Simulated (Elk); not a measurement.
Single-point calculation of ZnS

- system: ZnS (F-43m, 2 atoms in the cell)
- method: DFT, TB-mBJ exchange potential with LDA correlation, all-electron APW+lo, Dirac cores, scalar-relativistic bands; ground state, no spin polarisation (Elk 11.2.3 (patched build))

The structure derives from an entry of the Crystallography Open Database. It belongs to a series of runs on one base structure; here: TB-mBJ in place of PBEsol.

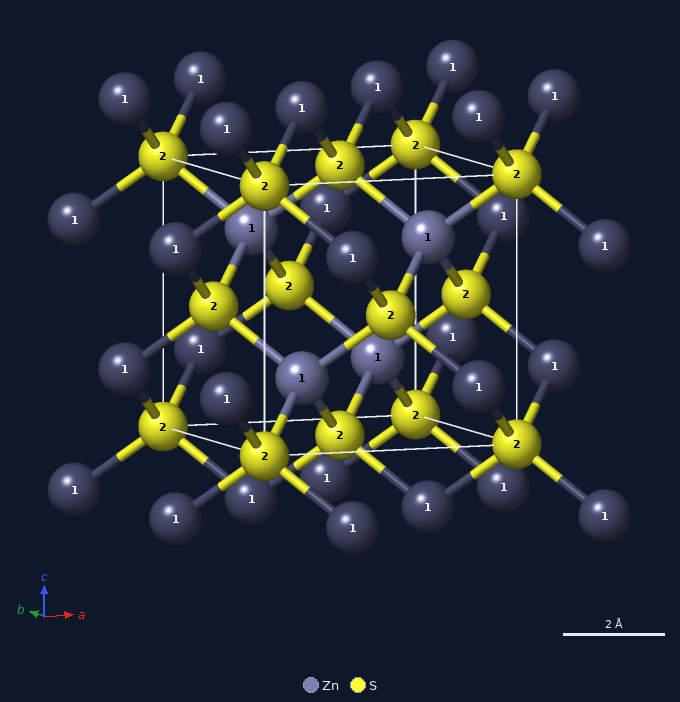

The structure (ball-and-stick view of the cell 4 times as large as that of the calculation, set on its symmetry axes, seen slightly off an axis; neighbours outside the cell are drawn fainter; atoms are numbered from 1 in the order of the input).

Key numbers

| quantity | value |
| --- | --- |
| outcome | converged |
| space group (tolerance 0.01 Å) | F-43m (216) |
| energy without exchange and correlation | −2097.676618 hartree |
| Fermi energy | 0.166481 hartree |
| gap on the k-point mesh | 3.76 eV |
| hardware | 1 thread of Arm Neoverse N1, 98 GiB of memory available, shared host |
| wall time | 2 min |
| peak memory | 0.07 GiB |

Warnings of the run: core states of species 1 leak from the muffin-tin; core states of species 2 leak from the muffin-tin.

Input file (elk.in)
```
tasks
  0

xctype
  100 208 12

rgkmax
  7.5

gmaxvr
  14.0

lmaxapw
  9

lmaxo
  7

lmaxi
  2

nrmtscf
  1.5

lradstp
  4

nempty
  5

epspot
  0.6

epsengy
  1e-07

maxscl
  120

swidth
  0.001

mixtype
  1

beta0
  0.15

sppath
  './'

avec
  0.00000000000 5.10603998874 5.10603998874
  5.10603998874 0.00000000000 5.10603998874
  5.10603998874 5.10603998874 0.00000000000

atoms
  2
  'Zn.in'
  1
  0.750000000000 0.750000000000 0.750000000000   0.000 0.000 0.000
  'S.in'
  1
  0.000000000000 0.000000000000 0.000000000000   0.000 0.000 0.000

ngridk
  8 8 8
```

Run as:
```bash
OMP_NUM_THREADS=1 elk
```

Standard output
```
┌─────────────────────────────────┐
│ Elk code version 11.2.3 started │
└─────────────────────────────────┘

Info(readinput): the functional depends on the density's gradient
 twice the muffin-tin radial points are taken where nrmtscf is not given

┌──────────────────┐
│ Current task : 0 │
└──────────────────┘

Info(findsymcrys): atomic basis shift (lattice) :
  0.2500000000      0.2500000000      0.2500000000
See GEOMETRY.OUT for new atomic positions

Warning(gndstate): core states of species 1 leak from the muffin-tin :   0.3639827130E-03

Warning(gndstate): core states of species 2 leak from the muffin-tin :   0.3676812342E-03

┌──────────────────┐
│ Elk code stopped │
└──────────────────┘
```

INFO.OUT (set-up, first and last loops)
```
┌─────────────────────────┐
│ Elk code version 11.2.3 │
└─────────────────────────┘

All units are atomic (Hartree, Bohr, etc.)

┌─────────────────────────────────────────────────┐
│ Ground-state run starting from atomic densities │
└─────────────────────────────────────────────────┘

Lattice vectors :
   0.000000000       5.106039989       5.106039989
   5.106039989       0.000000000       5.106039989
   5.106039989       5.106039989       0.000000000

Reciprocal lattice vectors :
 -0.6152698883      0.6152698883      0.6152698883
  0.6152698883     -0.6152698883      0.6152698883
  0.6152698883      0.6152698883     -0.6152698883

Unit cell volume      :    266.2457174
Brillouin zone volume :   0.9316589797

Muffin-tin inner radius fraction :   0.1000000000E-01

Nuclei treated as point charges

Species : 1 (Zn)
 parameters loaded from : Zn.in
 name : zinc
 nuclear charge    :   -30.00000000
 electronic charge :    30.00000000
 atomic mass :    119233.3130
 muffin-tin radius :    2.120000000
 number of radial points in muffin-tin :    749
 inner part over the whole radius :   0.9907130901E-02
 number on inner part of muffin-tin    :    533
 approximate nuclear radius :   0.7484757725E-04
 number of mesh points to nuclear radius :    269
 atomic positions (lattice), magnetic fields (Cartesian) :
  1 :   0.00000000  0.00000000  0.00000000    0.00000000  0.00000000  0.00000000

Species : 2 (S)
 parameters loaded from : S.in
 name : sulphur
 nuclear charge    :   -16.00000000
 electronic charge :    16.00000000
 atomic mass :    58450.91931
 muffin-tin radius :    1.940000000
 number of radial points in muffin-tin :    597
 inner part over the whole radius :   0.9055291896E-02
 number on inner part of muffin-tin    :    417
 approximate nuclear radius :   0.6195814986E-04
 number of mesh points to nuclear radius :    201
 atomic positions (lattice), magnetic fields (Cartesian) :
  1 :   0.25000000  0.25000000  0.25000000    0.00000000  0.00000000  0.00000000

Total number of atoms per unit cell :    2
Total muffin-tin volume :    70.49529502
 ratio of muffin-tin to unit cell volume :   0.2647753200

Spin treatment :
 spin-unpolarised

Number of Bravais lattice symmetries :   48
Number of crystal symmetries         :   24
Crystal has no inversion symmetry
Complex Hermitian eigensolver will be used

k-point grid :      8     8     8
k-point offset :    0.000000000       0.000000000       0.000000000
k-point set is reduced with full crystal symmetry group
Total number of k-points :       43

Muffin-tin radius times maximum |G+k| :    7.500000000
 using average radius
Maximum |G+k| for APW functions       :    3.694581281
Maximum (1/2)|G+k|²                   :    6.824965420
Maximum |G| for potential and density :    14.00000000
Constant for pseudocharge density :    7
 order of it for each species :   14  14
 order of it for pair densities of each species (exact exchange by exxq0 0: 15) :   12  10
Radial integration step length :    4

G-vector grid sizes :     35    35    35
Number of G-vectors :    12339

Maximum angular momentum used for
 APW functions            :    9
 outer part of muffin-tin :    7
 inner part of muffin-tin :    2

Total nuclear charge    :   -46.00000000
Total core charge       :    22.00000000
Total valence charge    :    24.00000000
Total excess charge     :    0.000000000
Total electronic charge :    46.00000000

Effective Wigner radius, rₛ :    1.113812438

Number of empty states         :     10
Total number of valence states :     23
Total number of core states    :     22

Third-order local-orbitals added for an l without core states : T
Total number of local-orbitals :     37

Using Libxc version 7.0.0
Exchange-correlation functional :    100   208    12
 mgga_x_tb09; lda_c_pw
 gradient requirement :    6
 meta-GGA
 potential-only functional

Smearing type :    3
 Fermi-Dirac
Smearing width :   0.1000000000E-02
Effective electronic temperature (K) :    315.7750248

Mixing type :    1
 Adaptive linear mixing

Kohn-Sham potential initialised from atomic data

┌──────────────────────────────┐
│ Self-consistent loop started │
└──────────────────────────────┘

┌─────────────────┐
│ Loop number : 1 │
└─────────────────┘

Energies :
 Fermi                       :    -0.51164570542404
 sum of occupied eigenvalues :     -1370.2316757353
 electron kinetic            :      2295.3710820812
 core electron kinetic       :      2016.2319105007
 Coulomb                     :     -4444.4630972236
 Coulomb potential           :     -3379.2759467671
 nuclear-nuclear             :     -297.19504273883
 electron-nuclear            :     -4920.7074544333
 Hartree                     :      773.43939994850
 Madelung                    :     -2754.8251238400
 xc potential                :     -286.32681104940
 exchange                    :      0.0000000000000
 correlation                 :      0.0000000000000
 electron entropic           :    -0.21995687212158E-11
 total energy                :     -2149.0920151424

Charges :
 core                        :    22.00000000
 valence                     :    24.00000000
 interstitial                :    2.083993131
 muffin-tins (core leakage)
  species : 1 (Zn)
   atom 1                    :    28.68037085     (  0.1498221024E-03)
  species : 2 (S)
   atom 1                    :    15.23563602     (  0.1016326793E-03)
 total in muffin-tins        :    43.91600687
 total calculated charge     :    45.99966686
 total charge                :    46.00000000
 error                       :   0.3331439510E-03

Tran-Blaha '09 constant c :    1.442027084

[... loops left out ...]

┌──────────────────┐
│ Loop number : 29 │
└──────────────────┘

Energies :
 Fermi                       :     0.16648097169874
 sum of occupied eigenvalues :     -1256.5152522703
 electron kinetic            :      2234.6789794262
 core electron kinetic       :      2010.3080340204
 Coulomb                     :     -4332.3555970073
 Coulomb potential           :     -3358.9661777810
 nuclear-nuclear             :     -297.19504273883
 electron-nuclear            :     -4717.3892577556
 Hartree                     :      682.22870348713
 Madelung                    :     -2652.8725081168
 xc potential                :     -132.22805391547
 exchange                    :      0.0000000000000
 correlation                 :      0.0000000000000
 electron entropic           :    -0.19905121799372E-11
 total energy                :     -2097.6766175811

Charges :
 core                        :    22.00000000
 valence                     :    24.00000000
 interstitial                :    3.860995947
 muffin-tins (core leakage)
  species : 1 (Zn)
   atom 1                    :    28.29891394     (  0.3639827130E-03)
  species : 2 (S)
   atom 1                    :    13.84009012     (  0.3676812342E-03)
 total in muffin-tins        :    42.13900405
 total calculated charge     :    45.99918895
 total charge                :    46.00000000
 error                       :   0.8110535810E-03

Tran-Blaha '09 constant c :    1.281689164

┌──────────────────────────────┐
│ Self-consistent loop stopped │
└──────────────────────────────┘

Warning : core states of species 1 leak from the muffin-tin :   0.3639827130E-03

Warning : core states of species 2 leak from the muffin-tin :   0.3676812342E-03

Wrote STATE.OUT
```

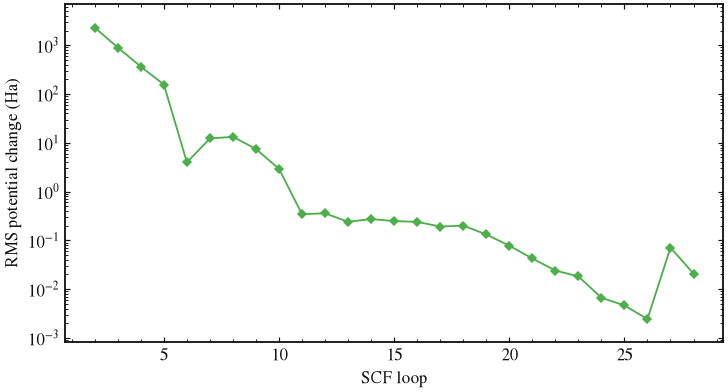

Convergence of the self-consistent field: RMS potential change against the SCF loop. The residual falls unevenly and jumps up by a factor of two or more 2 times on the way down.
